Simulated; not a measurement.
## Co: 5 runs along one coordinate

System: Co (4 atoms in the cell).
Method: Kohn-Sham DFT of a periodic cell, PBEsol, all-electron LAPW, scalar-relativistic, spin-polarised.

The 5 runs differ only in the geometry, by a strain of the cell at fixed fractional positions. Against run 3, the strain is εxy = η. The structure derives from a Materials Project entry.

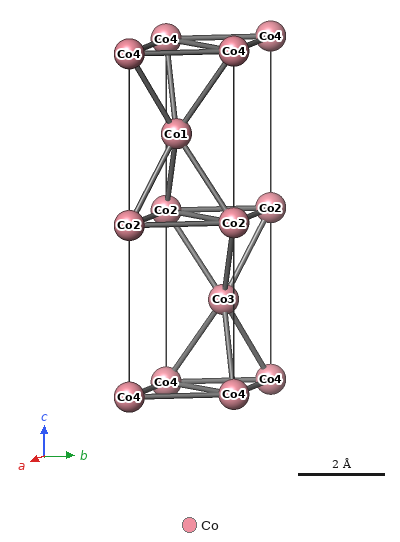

Figure 1. The structure of run 3 (ball-and-stick view of the cell of the calculation, seen slightly off an axis; atoms are numbered from 1 in the order of the input). An atom can appear more than once, as a periodic image.

**Input of run 3**
```yaml
crystal:
  lattice:
    - [2.4705617809, 0.0, 0.0]
    - [-1.2352808905, 2.1395692639, 0.0]
    - [0.0, 0.0, 8.0882338]
  atoms:
    - { symbol: Co, position: [0.6666666667, 0.3333333333, 0.75], spin: 2.0 }
    - { symbol: Co, position: [0.0, 0.0, 0.5], spin: 2.0 }
    - { symbol: Co, position: [0.3333333333, 0.6666666667, 0.25], spin: 2.0 }
    - { symbol: Co, position: [0.0, 0.0, 0.0], spin: 2.0 }
kpoints:
  mp_grid: { grid: [12, 12, 4] }
scf:
  occupations: { method: fermi_dirac, width: 0.05 }
hamiltonian:
  xc: pbesol
  pseudopotentials: { kind: all_electron, lapw: { basis_error: 0.002 } }
magnetization:
  spin_polarized: true
output:
  forces: true
  stress: true
  eigenvalues: true
```

Command:
```bash
dft run input.yaml --threads 4 --pin off --max-ram 12288MiB --backend cpu --events-out ev --progress --plain --runs-dir out
```

Run 2 differs from it as follows:
```diff
-    - [2.4705617809, 0.0, 0.0]
-    - [-1.2352808905, 2.1395692639, 0.0]
+    - [2.4705617809, -0.0247056178, 0.0]
+    - [-1.2566765831, 2.1519220728, 0.0]
```

**Results, with one run withheld**

| run | strain parameter η (%) | free energy per atom, from the lowest run given (meV) | pressure (GPa) |
| --- | --- | --- | --- |
| 1 | −2.0000 | 5.87 | −5.60 |
| 2 | −1.0000 | ? | ? |
| 3 | 0.0000 | 0.00 | −5.81 |
| 4 | 1.0000 | 1.47 | −5.76 |
| 5 | 2.0000 | 5.87 | −5.60 |

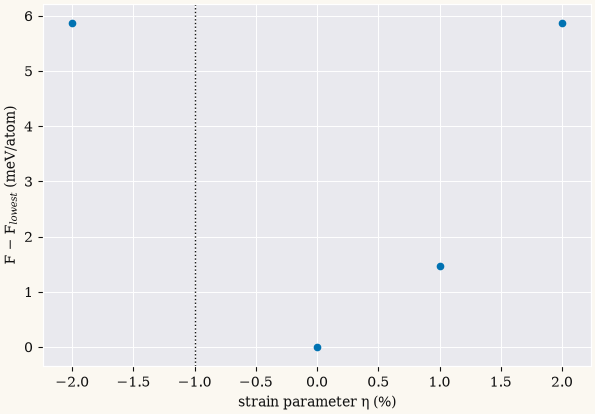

Figure 2. Free energy per atom of the runs given; the dotted line marks run 2.

What should run 2 give?

A quadratic polynomial in the coordinate, fitted to the 4 runs given, misses them by under 0.01 meV per atom. With x = η − 0.2500, it reads F = 0.092841 + 0.73382 x + 1.4673 x² (meV per atom). At run 2 it gives 1.47 meV per atom, and the run itself gives 1.47. The fit has its minimum at η = −0.0001 %.

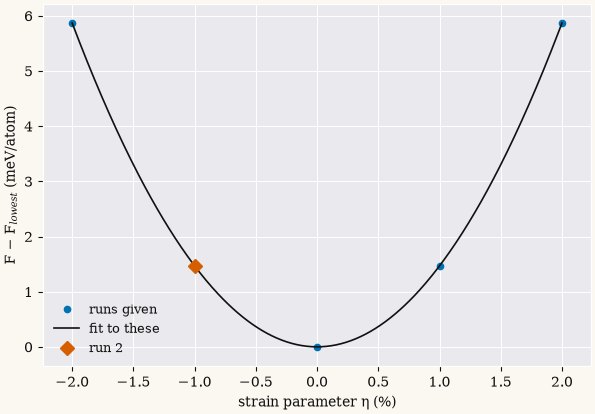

Figure 3. The fit and the withheld run.

**Output, shortened to warnings, some set-up lines, iterations and results (run 2)**
```
Basis set: ecut = 296.22917605828025 eV, 505 PW (Γ), exchange–correlation at level 2
Symmetry: 4 space group operations
k-points: 222 of 576
Initial density: superposition of atomic densities (chi_scale 0.1, normalization cell)
[...]
SCF iter   1: F=—  HF=-151537.388817 eV  |F-HF|=—  |Δ(HF+E_count)|=         —  Δρ=1.68e-2 (↑1.63e-2 ↓1.68e-2)  dr2=2.08e-2  dr2_m=9.76e-2  M=6.661 μB ∫|m|=6.870 μB  β_m=0.30  …
SCF iter   2: F=—  HF=-151537.520949 eV  |F-HF|=—  |Δ(HF+E_count)|=   1.32e-1  Δρ=1.21e-2 (↑1.15e-2 ↓1.21e-2)  dr2=1.23e-2  dr2_m=5.02e-2  M=6.637 μB ∫|m|=6.913 μB  β_m=0.41  …
SCF iter   3: F=—  HF=-151537.620779 eV  |F-HF|=—  |Δ(HF+E_count)|=   9.98e-2  Δρ=6.36e-3 (↑5.74e-3 ↓6.36e-3)  dr2=5.72e-3  dr2_m=1.22e-2  M=6.600 μB ∫|m|=6.979 μB  β_m=0.46  …
SCF iter   4: F=—  HF=-151537.667826 eV  |F-HF|=—  |Δ(HF+E_count)|=   4.70e-2  Δρ=1.77e-3 (↑1.27e-3 ↓1.77e-3)  dr2=1.37e-3  dr2_m=5.09e-4  M=6.576 μB ∫|m|=7.056 μB  β_m=0.73  …
SCF iter   5: F=—  HF=-151537.673344 eV  |F-HF|=—  |Δ(HF+E_count)|=         —  Δρ=1.46e-3 (↑3.25e-4 ↓1.46e-3)  dr2=2.88e-3  dr2_m=1.49e-4  M=6.585 μB ∫|m|=7.116 μB  β_m=0.73  …
SCF iter   6: F=—  HF=-151537.672806 eV  |F-HF|=—  |Δ(HF+E_count)|=   5.38e-4  Δρ=1.83e-4 (↑9.70e-5 ↓1.83e-4)  dr2=2.93e-5  dr2_m=3.49e-6  M=6.587 μB ∫|m|=7.126 μB  β_m=0.83  …
SCF iter   7: F=—  HF=-151537.672806 eV  |F-HF|=—  |Δ(HF+E_count)|=   7.93e-7  Δρ=5.53e-5 (↑2.86e-5 ↓5.53e-5)  dr2=4.79e-6  dr2_m=1.67e-7  M=6.587 μB ∫|m|=7.128 μB  β_m=0.91  …
SCF iter   8: F=—  HF=-151537.672806 eV  |F-HF|=—  |Δ(HF+E_count)|=   2.78e-7  Δρ=1.05e-5 (↑1.05e-5 ↓1.04e-5)  dr2=1.32e-7  dr2_m=5.23e-9  M=6.587 μB ∫|m|=7.127 μB  β_m=0.96  …
SCF iter   9: F=—  HF=-151537.672806 eV  |F-HF|=—  |Δ(HF+E_count)|=   1.26e-8  Δρ=2.40e-6 (↑2.31e-6 ↓2.40e-6)  dr2=6.14e-9  dr2_m=3.74e-10  M=6.587 μB ∫|m|=7.127 μB  β_m=0.92 …
SCF iter  10: F=-151537.672806 eV  HF=-151537.672806 eV  |F-HF|=4.88e-8  |Δ(HF+E_count)|=   1.78e-9  Δρ=3.19e-6 (↑1.15e-6 ↓3.19e-6)  dr2=2.13e-8  dr2_m=4.71e-10  M=6.587 μB …
SCF 1 converged in 10 iterations: F = -151537.672806 eV  dr2 = 2.13e-8
SCF converged after 10 iterations
Magnetization: 6.5872 μB (37.2936 up, 30.7064 down)
Absolute magnetization: 7.1273 μB (∫|ρ↑−ρ↓|)
Spin contamination: 0.0951 ħ² per cell (⟨S²⟩ above its minimum at these occupations)
Per-site moments (μB) at R_I (Å): [(1.7047599185537692, 1.224598601694594), (1.6860880222404546, 1.224598601694594), (1.7047599185537692, 1.224598601694594), (1.6860880222404546, 1.224598601694594)]
Free energy (F): -151537.672806 eV
Harris-Foulkes:  -151537.672806 eV  (|F-HF|=4.88e-8)
Internal energy: -151537.639389 eV  (E = F + TS)
E sigma→0 (E₀):  -151537.656098 eV
Entropy (-TS):   -0.033417 eV (-8.354 meV/atom)
Fermi energy:    19.311562 eV
--- Per-component energies (eV) ---
  E_band       = -933.331878
  E_kinetic    = 153770.541135
  E_xc         = -6363.637207
  E_electrostatic = -298944.543317  (all electrons and nuclei)
  E_smearing   = -0.033417  (= −TS)
  E_closure    = 0.000000  (closes the sum)
  E_atoms      = -151501.757459  (free atoms, spherical and without spin; not in F)
  Σ components = -151537.672806   (vs F -151537.672806, Δ=0.00e0)
  Basis errors (estimates in eV, not in F): energy 4.7e-4 per atom: plane waves 4.1e-4 (2.1e-4 summed), levels above the bands 8.2e-104, relativity 2.2e-8, radial functions 6.3e-5, core shells 1.6e-9; eigenvalues (radial functions only) 1.7e-6; not estimated: angular momenta, meshes, grids; target …
--- Forces (eV/Å), atoms counted from 1 ---
  atom   1  Co     0.05977774     0.00072189     0.00000000
  atom   2  Co     0.00000000     0.00000000    -0.00000000
  atom   3  Co    -0.05977774    -0.00072189     0.00000000
  atom   4  Co    -0.00000000     0.00000000     0.00000000
  max |Σ_I F_I| component: 6.94e-18 eV/Å
--- Stress (GPa, compression-positive) ---
       -4.469213       2.220685       0.000000
        2.220685      -4.391379       0.000000
        0.000000       0.000000      -8.411951
  P = ⅓ Tr σ = -5.7575 GPa (-57.575 kbar)
```

Time and hardware: 5 timed runs behind this (PBEsol single point; inputs of 4 atoms) took 23 to 92 s of wall time each (median 78 s), on 4 threads of Arm Neoverse V2. The hosts were shared with other jobs. The program was a development build.
